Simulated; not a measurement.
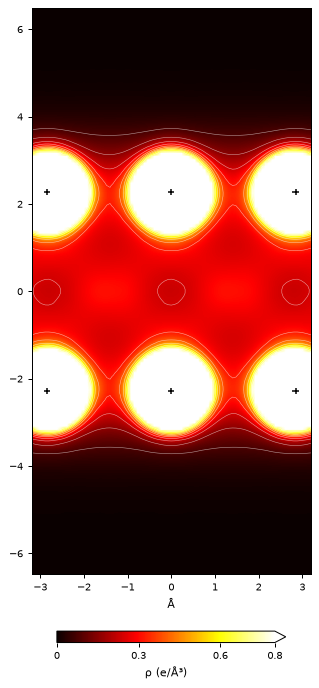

The valence electron density on a plane through atoms (crosses mark nuclei in the plane).

Computed with DFT PBE+D3(BJ), scalar-relativistic, plane waves, PAW.

Candidates:
A. Ta (slab), a = 5.69 Å, b = 5.69 Å, c = 20.65 Å, α = 90.00°, β = 90.00°, γ = 109.47°. 
B. C, a = 2.46 Å, b = 2.46 Å, c = 3.57 Å, α = 90.00°, β = 90.00°, γ = 120.00°. Space group P6/mmm; a cell that goes back to a database of computed crystals (as listed there, or changed since), not necessarily the ambient phase.

Question: Which candidate gave the map?

Answer: Candidate A: Ta on the (010) plane of the calculation cell, a cut from vacuum to vacuum, which holds Ta. Ta–Ta (2.84 Å): the density is about 0.33 e/Å³ at the midpoint.

Timing: of two timed runs behind this (inputs of 2 to 12 atoms), the shorter needed 27 s of wall time and the longer 64 s, on 4 threads of AMD EPYC 7B13 (Zen 3) or Arm Neoverse V2. The hosts were shared, and the program was a development build.
